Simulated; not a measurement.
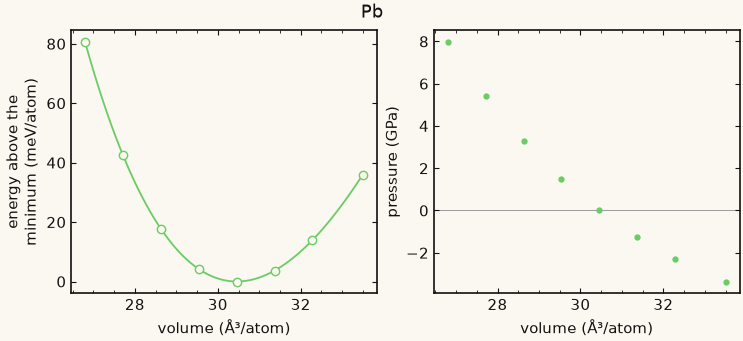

Plotted: energy above the minimum and pressure against volume for Pb, space group I4/mmm (No. 139).

The given structure:
```xyz
2
Lattice="2.9873 -1.7554 -0.4940 2.9873 1.7554 -0.4940 -3.0707 0.0000 6.3155" Properties=species:S:1:pos:R:3 pbc="T T T"
Pb   -0.7677    0.0000    1.5789
Pb    3.6715    0.0000    3.7486
```

Calculation: third-order Birch-Murnaghan fit to density functional energies at scaled volumes of the given relaxed cell, shape and atoms relaxed at each volume (as far as symmetry leaves them free); energies count from the fitted minimum; plane waves with PAW datasets, Γ-centred k mesh. Level: PBE with D3(BJ), no spin polarisation.

```json
{"setting": "wave cutoff", "value": "420 eV"}
{"setting": "k mesh", "value": "14×14×8"}
{"setting": "occupations", "value": "Gaussian"}
{"setting": "smearing width", "value": "0.1 eV"}
```

**What equilibrium volume and bulk modulus follow from the curve?**

A third-order Birch–Murnaghan fit gives V0 = 30.46 Å³/atom, B0 = 45.8 GPa and B′ = 4.8.

**Read off the course of the pressure.**

It falls from 7.96 GPa at volume 26.801 Å³/atom to −3.36 GPa at 33.501 Å³/atom, and changes sign near 30.5 Å³/atom.

**Is there a gap?**

No, the levels on the k mesh show a metal at every point.

Note: structure snapped to symmetry.

Wall-clock times with 2 atoms in the input, where recorded: PBE+D3(BJ) fixed-volume relaxation (7 runs), 44 to 97 s each; PBE+D3(BJ) cell relaxation, 6.7 min. They ran on one thread of Arm Neoverse V1. Each time covers all that its run computed. The hosts were shared with other jobs. The program was a development build.
